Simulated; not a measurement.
# Mg15O16 (cell charge −2, with a compensating background) (cell with a defect): what the fields show

```yaml
crystal:
  lattice:
    - [-4.25359, 4.25359, -4.25359]
    - [4.25359, 4.25359, 4.25359]
    - [4.25359, -4.25359, -4.25359]
  atoms:
    - { symbol: Mg, position: [0.00512, 0.99488, 0.00000] }
    - { symbol: Mg, position: [0.49488, 0.75000, 0.75512] }
    - { symbol: Mg, position: [0.75000, 0.25000, 0.00000] }
    - { symbol: Mg, position: [0.25000, 0.99488, 0.75512] }
    - { symbol: Mg, position: [0.49488, 0.50512, 0.00000] }
    - { symbol: Mg, position: [0.00512, 0.26024, 0.75512] }
    - { symbol: Mg, position: [0.75000, 0.75000, 0.50000] }
    - { symbol: Mg, position: [0.49488, 0.99488, 0.48976] }
    - { symbol: Mg, position: [0.76024, 0.50512, 0.75512] }
    - { symbol: Mg, position: [0.00512, 0.75000, 0.24488] }
    - { symbol: Mg, position: [0.25000, 0.25000, 0.50000] }
    - { symbol: Mg, position: [0.00512, 0.50512, 0.51024] }
    - { symbol: Mg, position: [0.73976, 0.99488, 0.24488] }
    - { symbol: Mg, position: [0.49488, 0.23976, 0.24488] }
    - { symbol: Mg, position: [0.25000, 0.50512, 0.24488] }
    - { symbol: O, position: [0.25000, 0.48599, 0.73599] }
    - { symbol: O, position: [0.98599, 0.75000, 0.73599] }
    - { symbol: O, position: [0.50000, 0.50000, 0.50000] }
    - { symbol: O, position: [0.75000, 0.00000, 0.75000] }
    - { symbol: O, position: [0.25000, 0.75000, 0.50000] }
    - { symbol: O, position: [0.50000, 0.25000, 0.75000] }
    - { symbol: O, position: [0.00000, 0.00000, 0.50000] }
    - { symbol: O, position: [0.75000, 0.50000, 0.25000] }
    - { symbol: O, position: [0.51401, 0.75000, 0.26401] }
    - { symbol: O, position: [0.75000, 0.25000, 0.50000] }
    - { symbol: O, position: [0.98599, 0.48599, 0.00000] }
    - { symbol: O, position: [0.25000, 0.01401, 0.26401] }
    - { symbol: O, position: [0.00000, 0.25000, 0.25000] }
    - { symbol: O, position: [0.75000, 0.75000, 0.00000] }
    - { symbol: O, position: [0.51401, 0.01401, 0.00000] }
    - { symbol: O, position: [0.25000, 0.25000, 0.00000] }
```

The program warned that a starting moment wasn't kept; spin-polarised, but the moments vanished.

Method: DFT PBE, scalar-relativistic, plane waves, PAW.

Core electrons are frozen (PAW), and the valence fields are smoothed inside the atomic spheres.

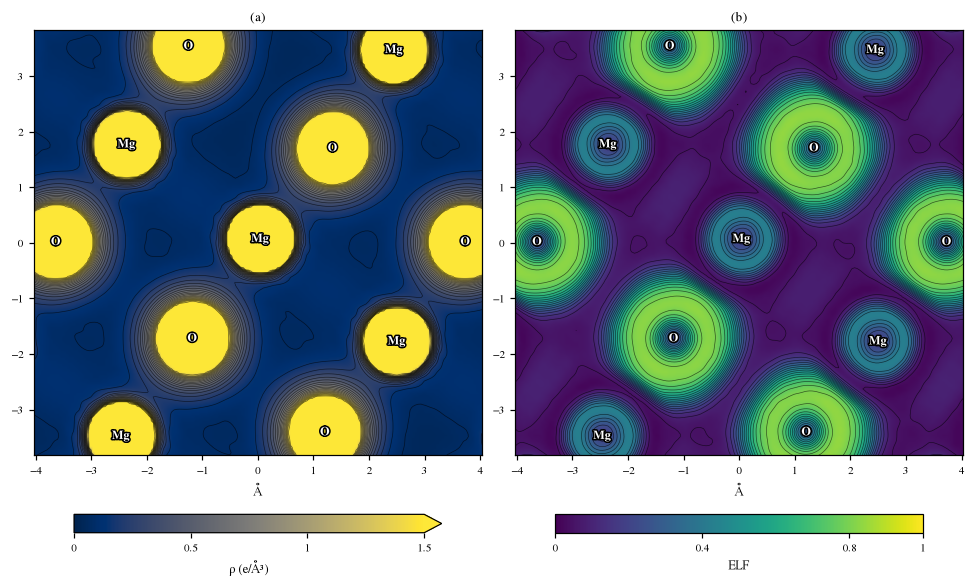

Figure 1. (a) valence electron density; (b) ELF on the (010) plane of the calculation cell.

**Read the bonding off the picture.**

The section cuts through Mg and O sites.
Mg–O (2.09 Å): the density is about 0.35 e/Å³ at the midpoint; the ELF peaks at about 0.85 in the valence shell of O, 0.6 Å from its nucleus, and is about 0.35 at the midpoint; a largely ionic contact.
Mg–O (2.17 Å): ρ at the midpoint is about 0.3 e/Å³; the ELF peaks at about 0.85 in the valence shell of O, 0.6 Å from its nucleus, and is about 0.35 at the midpoint; a closed-shell, largely ionic contact.
Between the atoms the lowest density in this plane is 0.05 e/Å³.

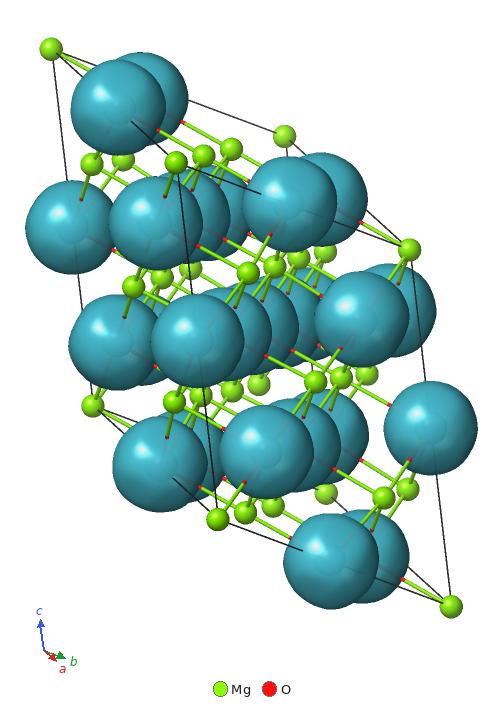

Figure 2. Isosurface of the ELF at 0.65 (cyan), seen slightly off an axis. Core shells and regions of very low density are left out. Sticks mark near contacts.

**What do the ELF domains correspond to?**

At this value the surface marks out 16 regions wrapped around O (the valence shell of each), counted in one cell of 31 atoms. Regions shared between cells count once.


Mg–O (2.01 Å): the ELF peaks at about 0.85 in the valence shell of O, 0.6 Å from its nucleus, and is about 0.35 at the midpoint: a largely ionic contact.

**Metal or insulator at this level of theory?**

It is gapped, with a Kohn–Sham gap of 5.7 eV on the k-point mesh, an upper bound to the gap of this method.

The PBE relaxation behind this (31 atoms in its input) took 18 s on 4 threads of Arm Neoverse V1, with a peak memory of 1.1 GiB. The command was `dft run input.yaml --threads 4 --pin off --max-ram 6144MiB --backend cpu --events-out ev --progress --plain --runs-dir out`. The host was shared, and the program was a development build.
